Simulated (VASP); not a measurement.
## A series of single points on Fe

System: Fe (Fmmm, 1 atom in the cell).
Method: Kohn-Sham DFT of a periodic cell, PBE, VASP PAW PBE potentials, recommended, spin-polarised (VASP 6.6.1).

The 7 runs differ only in the geometry, by an even scaling of the cell at fixed fractional positions. The structure derives from a Materials Project entry.

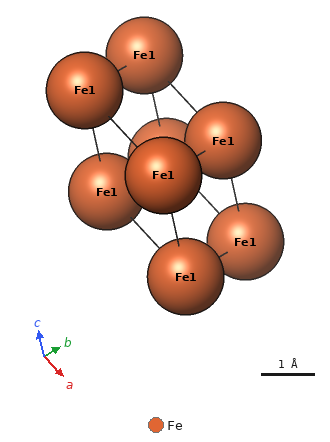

Figure 1. The structure of run 4 (spheres-only view of the reduced cell, seen slightly off an axis; atoms are numbered from 1 in the order of the input).

**INCAR of run 4**
```
PREC = Accurate ; ENCUT = 520
EDIFF = 1E-7 ; ISMEAR = -1
SIGMA = 0.05 ; LREAL = F
LASPH = T ; NELM = 100
ALGO = Normal ; ISIF = 2
LWAVE = F ; LCHARG = F
ISPIN = 2 ; MAGMOM = 3
LORBIT = 11 ; LMAXMIX = 4
GGA = PE ; NBANDS = 14
```

**KPOINTS of run 4**
```
regular mesh
0
Gamma
  13 13 13
```

**POSCAR of run 4**
```
Fe
1.0
    0.0000000000      1.9417396906      1.9651051623
    1.4984397099      0.0000000000      1.9651051623
    1.4984397099      1.9417396906      0.0000000000
Fe
1
Direct
    0.0000000000      0.0000000000      0.0000000000
```

Command:
```bash
cat potpaw_PBE.64/Fe/POTCAR > POTCAR
mpirun -np 1 vasp_std > vasp.out
```

Run 5 has the same physical settings and fractional positions; its lattice vectors (Å) are:
```
   0.000000    1.954599    1.978119
   1.508363    0.000000    1.978119
   1.508363    1.954599    0.000000
```

**Results, with one run withheld**

| run | volume per atom (Å³) | free energy per atom, from the lowest run given (meV) | pressure (GPa) |
| --- | --- | --- | --- |
| 1 | 10.749 | 21.08 | 11.89 |
| 2 | 10.978 | 7.75 | 6.91 |
| 3 | 11.207 | 1.06 | 2.60 |
| 4 | 11.435 | 0.00 | −1.01 |
| 5 | 11.664 | ? | ? |
| 6 | 11.893 | 11.34 | −6.72 |
| 7 | 12.121 | 22.72 | −9.13 |

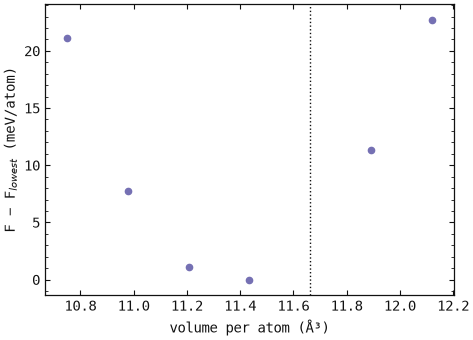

Figure 2. Free energy per atom of the runs given; the dotted line marks run 5.

Fit the runs given and predict run 5.

A cubic polynomial in V^(−2/3) (the Birch–Murnaghan form), fitted to the 6 runs given, misses them by at most 0.07 meV per atom. With x = V^(−2/3) − 0.19765 Å⁻², it reads F = −0.26128 − 80.301 x + 3.5561e+05 x² + 2.309e+06 x³ (meV per atom). At run 5 it gives 3.60 meV per atom, and the run itself gives 3.66. The slope of the fit gives a pressure −dF/dV of −4.09 GPa there, and the run prints −4.03 GPa. The two needn't agree exactly: the fit is approximate, and the printed stress carries an error of its own. The fit has its minimum at 11.371 Å³ per atom, where V d²F/dV² gives 175 GPa. Cell shape and fractional positions are held, so this is the stiffness under even scaling; the relaxed bulk modulus wasn't computed.

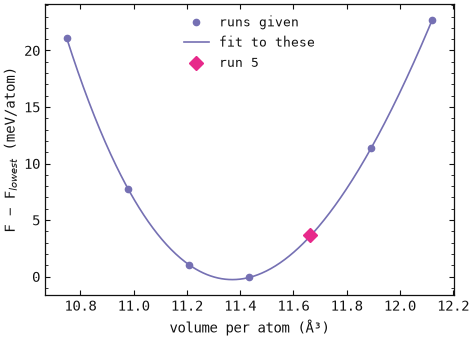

Figure 3. The fit and the withheld run.

**OSZICAR and lines of OUTCAR (run 5)**
```
N       E                     dE             d eps       ncg     rms          rms(c)
DAV:   1     0.218148219611E+02    0.21815E+02   -0.37979E+03 21076   0.690E+02
DAV:   2    -0.818979448891E+01   -0.30005E+02   -0.27461E+02 21074   0.127E+02
DAV:   3    -0.911771333107E+01   -0.92792E+00   -0.91902E+00 23348   0.233E+01
DAV:   4    -0.912080240534E+01   -0.30891E-02   -0.30888E-02 22100   0.121E+00
DAV:   5    -0.912081746853E+01   -0.15063E-04   -0.15062E-04 23606   0.869E-02    0.112E+01
DAV:   6    -0.831379528413E+01    0.80702E+00   -0.10516E+01 24284   0.371E+01    0.579E+00
DAV:   7    -0.823519541421E+01    0.78600E-01   -0.71580E-01 23708   0.930E+00    0.331E+00
DAV:   8    -0.822878925797E+01    0.64062E-02   -0.75075E-03 22802   0.508E-01    0.139E+00
DAV:   9    -0.822239099201E+01    0.63983E-02   -0.84667E-03 26064   0.480E-01    0.335E-01
DAV:  10    -0.822227232509E+01    0.11867E-03   -0.60324E-04 23414   0.296E-01    0.883E-02
DAV:  11    -0.822232497665E+01   -0.52652E-04   -0.23847E-04 23706   0.124E-01    0.408E-02
DAV:  12    -0.822232396538E+01    0.10113E-05   -0.77926E-06 21686   0.278E-02    0.131E-02
DAV:  13    -0.822232527488E+01   -0.13095E-05   -0.10189E-06 19706   0.781E-03    0.933E-03
DAV:  14    -0.822232402647E+01    0.12484E-05   -0.47219E-07 22016   0.638E-03    0.409E-03
DAV:  15    -0.822232411803E+01   -0.91563E-07   -0.95993E-08 10528   0.276E-03
   1 F= -.82223241E+01 E0= -.82174937E+01  d E =-.966085E-02  mag=     2.2489
[... from OUTCAR:]
  free energy    TOTEN  =        -8.22232412 eV
  energy without entropy =       -8.21266327  energy(sigma->0) =       -8.21749369
 E-fermi :   5.5789     XC(G=0): -12.9652     alpha+bet :-13.2892
  free  energy   TOTEN  =        -8.2223241180 eV
  energy  without entropy=       -8.2126632655  energy(sigma->0) =       -8.21749369
```

Wall times: PBE single point, 93 s; PBE equation of state (6 runs), 91 s to 2.9 min each. They ran on one MPI rank of Intel Xeon Platinum 8375C (Ice Lake). This isn't a like-for-like benchmark. The hosts were shared, so the times are rough.
